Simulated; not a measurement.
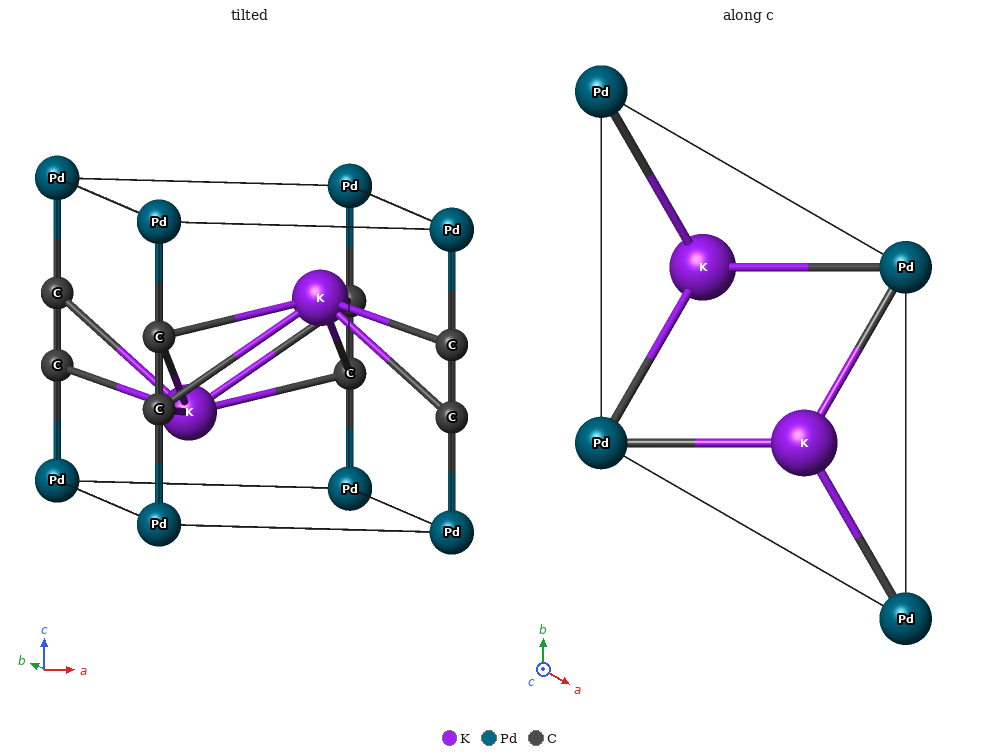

We look at a ball-and-stick model of the crystal slightly off an axis and along the c axis. The wireframe shows the conventional unit cell.

K2PdC2, space group P-3m1 (No. 164), a = 5.110 Å, b = 5.110 Å, c = 5.267 Å, α = 90.00°, β = 90.00°, γ = 120.00°. Origin of the cell: a structure listed in the Materials Project. Earlier steps of the study, as a rule a relaxation of our own, may have changed the cell and positions, so they can lie some per cent off the listed ones. It was run through an electronic-structure code as a DFT input.

This one geometry was computed with an electronic-structure code (DFT, plane waves, PAW) at six levels of theory: r2SCAN, PBE with spin-orbit coupling, PBE, LDA, PBE0 and HSE06. It was relaxed beforehand with r2SCAN.

### Which level gives the highest pressure at this volume, and what does that say about its equilibrium volume?

Highest: PBE with spin-orbit coupling (1.1 GPa) and PBE (1.1 GPa), which points to the largest equilibrium volume. Lowest, with the smallest volume: LDA (-2.6 GPa). Levels within 0.5 GPa of each other can't be told apart.

### How does the band gap change with the level of theory?

PBE with spin-orbit coupling: a gap of 1.36 eV, indirect; LDA: a gap of 1.37 eV, indirect; PBE: a gap of 1.44 eV, indirect; r2SCAN: a gap of 1.59 eV, indirect; HSE06: a gap of 2.29 eV, indirect; PBE0: a gap of 2.97 eV, indirect.

### Collect the results in a table.

| level | cutoff (eV) | k-mesh of the run's cell | gap (eV) | pressure (GPa) |
| --- | --- | --- | --- | --- |
| r2SCAN | 500 | 6×6×6 | 1.59 | 0.0 |
| PBE with spin-orbit coupling | 420 | 6×6×6 | 1.36 | 1.1 |
| PBE | 420 | 6×6×6 | 1.44 | 1.1 |
| LDA | 420 | 6×6×6 | 1.37 | -2.6 |
| PBE0 | 420 | 6×6×4 | 2.97 | 0.3 |
| HSE06 | 420 | 6×6×4 | 2.29 | 0.3 |

Gaps are taken on the k-mesh, the band path or extra points of each run.

Cost: 6 timed runs behind this (inputs of 5 atoms) took 2 to 90 s of wall time each (median 10 s), on 4 threads of Arm Neoverse V2. Of these: LDA single point, 2 s; PBE band structure, 2.8 s; r2SCAN single point, 4.4 s; PBE0 single point, 88 s; HSE06 single point, 90 s. Launch command: `dft run input.yaml --threads 4 --pin off --max-ram 5529MiB --backend cpu --events-out ev --progress --plain --runs-dir out`. This isn't a like-for-like benchmark. The hosts were shared, so the times are rough. The program was a development build.
